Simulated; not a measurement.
# What a change does: geometry relaxation on NiSi

System: NiSi (8 atoms in the cell).
Method of run A: Kohn-Sham DFT of a periodic cell, PBE, all-electron LAPW, scalar-relativistic, spin-polarised.

The structure derives from an entry of the Crystallography Open Database. Text and figures count atoms from 1; the logs count them from 0 in places.

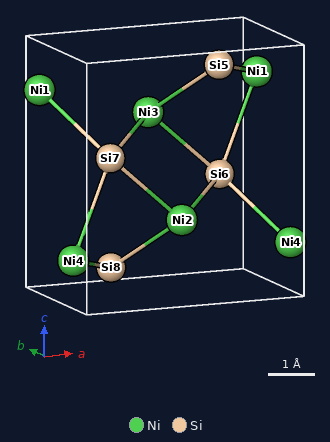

Fig. 1: The input geometry (ball-and-stick view of the cell of the calculation, seen slightly off an axis; atoms are numbered from 1 in the order of the input). Near neighbours in the crystal (not all of them lie inside the picture): Ni has 6 Si at 2.28 to 2.40 Å; Si has 6 Ni at 2.28 to 2.40 Å.

Input, run A:
```yaml
crystal:
  lattice:
    - [5.1731, 0.0, 0.0]
    - [0.0, 3.3381, 0.0]
    - [0.0, 0.0, 5.6049]
  atoms:
    - { symbol: Ni, position: [0.99221, 0.75, 0.81248], spin: 1.0 }
    - { symbol: Ni, position: [0.50779, 0.25, 0.31248], spin: 1.0 }
    - { symbol: Ni, position: [0.49221, 0.75, 0.68752], spin: 1.0 }
    - { symbol: Ni, position: [0.00779, 0.25, 0.18752], spin: 1.0 }
    - { symbol: Si, position: [0.67872, 0.25, 0.9175] }
    - { symbol: Si, position: [0.82128, 0.75, 0.4175] }
    - { symbol: Si, position: [0.17872, 0.25, 0.5825] }
    - { symbol: Si, position: [0.32128, 0.75, 0.0825] }
kpoints:
  mp_grid: { grid: [4, 6, 4] }
scf:
  occupations: { method: fermi_dirac, width: 0.05 }
hamiltonian:
  xc: pbe
  pseudopotentials: { kind: all_electron, lapw: { basis_error: 0.002 } }
magnetization:
  spin_polarized: true
output:
  forces: true
  stress: true
relax:
  f_tol: 0.02
  max_steps: 60
  cell: {}
```

Launched with:
```bash
dft run input.yaml --threads 4 --pin off --max-ram 14336MiB --backend cpu --events-out ev --progress --plain --runs-dir out
```

Hardware: 4 threads of AMD EPYC (Zen 3), 192 GiB of memory available, shared host.

Output, shortened to warnings, some set-up lines, iterations and results (run A):
```
WARN: the starting moments were not kept: the SCF closed with an absolute magnetisation of 1.7e-6 μB, where they sum to 4 μB in size (4 sites). That is at most 0.1 of that sum. Measured as dr2_m measures the in/out step, that magnetisation stands 8.6e-14 eV from none, at or under the dr2_threshold of 1.0e-7 eV: it is no larger than a step whose dr2_m would equal this threshold. The system may …
Basis set: ecut = 311.777820954532 eV, 1207 PW (Γ), exchange–correlation at level 2
Symmetry: 8 space group operations
k-points: 36 of 96
Initial density: superposition of atomic densities (chi_scale 0.1, normalization cell)
[...]
SCF iter   1: F=—  HF=-197103.818628 eV  |F-HF|=—  |Δ(HF+E_count)|=         —  Δρ=3.93e-2 (↑2.13e-2 ↓3.93e-2)  dr2=2.68e0  dr2_m=5.05e-1  M=0.864 μB ∫|m|=1.884 μB  β_m=0.30  …
SCF iter   2: F=—  HF=-197104.137131 eV  |F-HF|=—  |Δ(HF+E_count)|=   3.19e-1  Δρ=2.84e-2 (↑1.78e-2 ↓2.84e-2)  dr2=1.23e0  dr2_m=3.08e-1  M=0.663 μB ∫|m|=1.651 μB  β_m=0.63  …
SCF iter   3: F=—  HF=-197105.962661 eV  |F-HF|=—  |Δ(HF+E_count)|=    1.83e0  Δρ=2.37e-2 (↑1.17e-2 ↓2.37e-2)  dr2=1.93e0  dr2_m=4.51e-2  M=0.167 μB ∫|m|=0.782 μB  β_m=0.49  …
SCF iter   4: F=—  HF=-197104.525174 eV  |F-HF|=—  |Δ(HF+E_count)|=    1.44e0  Δρ=4.12e-3 (↑4.12e-3 ↓3.07e-3)  dr2=1.96e-2  dr2_m=5.39e-3  M=0.017 μB ∫|m|=0.291 μB  β_m=0.72  …
SCF iter   5: F=—  HF=-197104.571832 eV  |F-HF|=—  |Δ(HF+E_count)|=         —  Δρ=9.96e-4 (↑9.30e-4 ↓9.96e-4)  dr2=2.62e-3  dr2_m=3.22e-4  M=0.008 μB ∫|m|=0.081 μB  β_m=0.72  …
[... 75 lines ...]
SCF iter   1: F=—  HF=-197104.586675 eV  |F-HF|=—  |Δ(HF+E_count)|=         —  Δρ=4.94e-6 (↑4.94e-6 ↓4.94e-6)  dr2=4.83e-9  dr2_m=4.79e-19  M=0.000 μB ∫|m|=0.000 μB  β_m=0.65 …
SCF iter   2: F=—  HF=-197104.586676 eV  |F-HF|=—  |Δ(HF+E_count)|=   4.13e-7  Δρ=1.81e-6 (↑1.81e-6 ↓1.81e-6)  dr2=7.48e-10  dr2_m=1.05e-19  M=0.000 μB ∫|m|=0.000 μB  …
SCF iter   3: F=-197104.586676 eV  HF=-197104.586676 eV  |F-HF|=1.75e-10  |Δ(HF+E_count)|=   6.15e-8  Δρ=6.75e-8 (↑6.75e-8 ↓6.75e-8)  dr2=8.62e-12  dr2_m=1.75e-20  M=-0.000 …
SCF 9 converged in 3 iterations: F = -197104.586676 eV  dr2 = 8.62e-12
relax step   9: F+E_penalty+E_count = -197104.58667576 eV  Δ(F+E_penalty+E_count) = -1.085e-4 eV  max|allowed force component| = 1.923e-3 eV/Å  Δτ_max = 0.0000 Å  P = +0.012 …
basis re-selected at this cell: Δ(F+E_penalty+E_count) = -1.085e-4 eV, ΔP = -0.000 GPa vs the last step (what re-selecting the basis moved, after the strain that the cell walked since its last selection, with what the two solves' SCF thresholds leave and, on support functions, any second-order …
SCF converged after 3 iterations
Magnetization: -0.0000 μB (60.0000 up, 60.0000 down)
Absolute magnetization: 0.0000 μB (∫|ρ↑−ρ↓|)
Spin contamination: 0.0000 ħ² per cell (⟨S²⟩ above its minimum at these occupations)
Per-site moments (μB) at R_I (Å): [(4.249045559845399e-12, 1.2056639713877586), (4.249045559845399e-12, 1.2056639713877586), (4.249045559845399e-12, 1.2056639713877586), (4.249045559845399e-12, 1.2056639713877586), (-2.5979218776228663e-12, 1.011180639844256), (-2.5979218776228663e-12, …
Free energy (F): -197104.586676 eV
Harris-Foulkes:  -197104.586676 eV  (|F-HF|=1.75e-10)
Internal energy: -197104.576762 eV  (E = F + TS)
E sigma→0 (E₀):  -197104.581719 eV
Entropy (-TS):   -0.009914 eV (-1.239 meV/atom)
Fermi energy:    15.641722 eV
--- Per-component energies (eV) ---
  E_band       = -3970.739181
  E_kinetic    = 199842.172914
  E_xc         = -9202.621481
  E_electrostatic = -387744.128194  (all electrons and nuclei)
  E_smearing   = -0.009914  (= −TS)
  E_closure    = 0.000000  (closes the sum)
  E_atoms      = -197050.451146  (free atoms, spherical and without spin; not in F)
  Σ components = -197104.586676   (vs F -197104.586676, Δ=0.00e0)
  Basis errors (estimates in eV, not in F): energy 7.4e-4 per atom: plane waves 6.6e-4 (3.7e-4 summed), levels above the bands 1.7e-57, relativity 1.6e-8, radial functions 8.3e-5, core shells 5.5e-10; eigenvalues (radial functions only) 9.8e-7; not estimated: angular momenta, meshes, grids; target …
--- Forces (eV/Å), atoms counted from 1 ---
  atom   1  Ni     0.00025059    -0.00000000     0.00058730
  atom   2  Ni    -0.00025059    -0.00000000     0.00058730
  atom   3  Ni     0.00025059     0.00000000    -0.00058730
[...]
```

Run B used a changed input.

The two runs side by side:

| quantity | run A | run B |
| --- | --- | --- |
| outcome | converged | converged |
| free energy per atom (eV) | −24638.0733 | −24613.6395 |
| energy per atom, smearing taken to zero (eV) | −24638.0727 | −24613.6389 |
| net moment of the cell (μB) | 0.00 | 0.00 |
| absolute moment of the cell (μB) | 0.00 | 0.00 |
| pressure (GPa) | 0.01 | 0.01 |
| volume per atom (Å³) | 12.22 | 11.81 |
| largest force (eV/Å) | 0.002 | 0.003 |
| SCF iterations | 67 | 36 |
| irreducible k-points | 36 | 36 |
| wall time (shared host) | 4.5 min | 2.8 min |

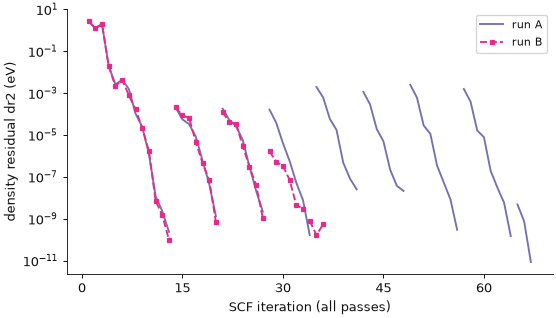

Fig. 2: Convergence of the two runs: density residual dr2 against the SCF iteration. A break in a curve parts two SCF passes. Run A takes 67 iterations in all, and run B takes 36.

What was changed in the input?

The change (lines with − go, lines with + come):
```diff
-  xc: pbe
+  xc: pbesol
```

The total energies belong to different methods, so their difference says nothing on which is more stable or more accurate. The volume per atom goes from 12.22 to 11.81 Å³. The functional changes from PBE to PBEsol. The SCF takes 36 iterations over all geometry steps against 67. On the same kind of shared host run B took about 0.63 times as long.

Output, shortened to warnings, some set-up lines, iterations and results (run B):
```
WARN: the starting moments were not kept: the SCF closed with an absolute magnetisation of 3.4e-6 μB, where they sum to 4 μB in size (4 sites). That is at most 0.1 of that sum. Measured as dr2_m measures the in/out step, that magnetisation stands 2.7e-13 eV from none, at or under the dr2_threshold of 1.0e-7 eV: it is no larger than a step whose dr2_m would equal this threshold. The system may …
Basis set: ecut = 311.93595391505147 eV, 1207 PW (Γ), exchange–correlation at level 2
Symmetry: 8 space group operations
k-points: 36 of 96
Initial density: superposition of atomic densities (chi_scale 0.1, normalization cell)
[...]
SCF iter   1: F=—  HF=-196908.438895 eV  |F-HF|=—  |Δ(HF+E_count)|=         —  Δρ=3.95e-2 (↑2.15e-2 ↓3.95e-2)  dr2=2.72e0  dr2_m=5.10e-1  M=0.857 μB ∫|m|=1.861 μB  β_m=0.30  …
SCF iter   2: F=—  HF=-196908.694255 eV  |F-HF|=—  |Δ(HF+E_count)|=   2.55e-1  Δρ=2.88e-2 (↑1.78e-2 ↓2.88e-2)  dr2=1.28e0  dr2_m=3.12e-1  M=0.653 μB ∫|m|=1.627 μB  β_m=0.65  …
SCF iter   3: F=—  HF=-196910.625081 eV  |F-HF|=—  |Δ(HF+E_count)|=    1.93e0  Δρ=2.37e-2 (↑1.22e-2 ↓2.37e-2)  dr2=1.98e0  dr2_m=4.00e-2  M=0.147 μB ∫|m|=0.730 μB  β_m=0.50  …
SCF iter   4: F=—  HF=-196909.041047 eV  |F-HF|=—  |Δ(HF+E_count)|=    1.58e0  Δρ=4.07e-3 (↑4.07e-3 ↓3.04e-3)  dr2=1.88e-2  dr2_m=5.16e-3  M=0.014 μB ∫|m|=0.276 μB  β_m=0.71  …
SCF iter   5: F=—  HF=-196909.078652 eV  |F-HF|=—  |Δ(HF+E_count)|=         —  Δρ=9.09e-4 (↑9.07e-4 ↓9.09e-4)  dr2=2.12e-3  dr2_m=2.82e-4  M=0.006 μB ∫|m|=0.074 μB  β_m=0.71  …
[... 36 lines ...]
SCF iter   1: F=—  HF=-196909.116042 eV  |F-HF|=—  |Δ(HF+E_count)|=         —  Δρ=1.62e-6 (↑1.62e-6 ↓1.62e-6)  dr2=7.91e-10  dr2_m=9.90e-20  M=0.000 μB ∫|m|=0.000 μB  …
SCF iter   2: F=—  HF=-196909.116042 eV  |F-HF|=—  |Δ(HF+E_count)|=   1.04e-8  Δρ=6.17e-7 (↑6.17e-7 ↓6.17e-7)  dr2=1.66e-10  dr2_m=4.74e-20  M=0.000 μB ∫|m|=0.000 μB  …
SCF iter   3: F=-196909.116042 eV  HF=-196909.116042 eV  |F-HF|=1.75e-9  |Δ(HF+E_count)|=   3.23e-9  Δρ=3.37e-7 (↑3.37e-7 ↓3.37e-7)  dr2=5.41e-10  dr2_m=4.29e-21  M=0.000 μB …
SCF 5 converged in 3 iterations: F = -196909.116042 eV  dr2 = 5.41e-10
relax step   5: F+E_penalty+E_count = -196909.11604238 eV  Δ(F+E_penalty+E_count) = +1.743e-6 eV  max|allowed force component| = 2.398e-3 eV/Å  Δτ_max = 0.0000 Å  P = +0.009 …
basis re-selected at this cell: Δ(F+E_penalty+E_count) = +1.743e-6 eV, ΔP = -0.000 GPa vs the last step (what re-selecting the basis moved, after the strain that the cell walked since its last selection, with what the two solves' SCF thresholds leave and, on support functions, any second-order …
SCF converged after 3 iterations
Magnetization: 0.0000 μB (60.0000 up, 60.0000 down)
Absolute magnetization: 0.0000 μB (∫|ρ↑−ρ↓|)
Spin contamination: 0.0000 ħ² per cell (⟨S²⟩ above its minimum at these occupations)
Per-site moments (μB) at R_I (Å): [(1.1812772982011666e-12, 1.191650637677919), (1.1812772982011666e-12, 1.191650637677919), (1.1812772982011666e-12, 1.191650637677919), (1.1812772982011666e-12, 1.191650637677919), (1.6564527527407336e-12, 0.9998492975628154), (1.6564527527407336e-12, …
Free energy (F): -196909.116042 eV
Harris-Foulkes:  -196909.116042 eV  (|F-HF|=1.75e-9)
Internal energy: -196909.105976 eV  (E = F + TS)
E sigma→0 (E₀):  -196909.111009 eV
Entropy (-TS):   -0.010066 eV (-1.258 meV/atom)
Fermi energy:    16.135730 eV
--- Per-component energies (eV) ---
  E_band       = -3898.813745
  E_kinetic    = 199619.517347
  E_xc         = -9004.154185
  E_electrostatic = -387524.469139  (all electrons and nuclei)
  E_smearing   = -0.010066  (= −TS)
  E_closure    = 0.000000  (closes the sum)
  E_atoms      = -196850.225267  (free atoms, spherical and without spin; not in F)
  Σ components = -196909.116042   (vs F -196909.116042, Δ=0.00e0)
  Basis errors (estimates in eV, not in F): energy 7.7e-4 per atom: plane waves 7.0e-4 (3.9e-4 summed), levels above the bands 2.7e-59, relativity 1.6e-8, radial functions 7.2e-5, core shells 8.1e-10; eigenvalues (radial functions only) 1.0e-6; not estimated: angular momenta, meshes, grids; target …
--- Forces (eV/Å), atoms counted from 1 ---
  atom   1  Ni    -0.00219770    -0.00000000     0.00038776
  atom   2  Ni     0.00219770     0.00000000     0.00038776
  atom   3  Ni    -0.00219770    -0.00000000    -0.00038776
[...]
```

For both runs: Warnings: starting moments were lost or changed. Points of doubt noted for this run: coarse mesh for a metal.
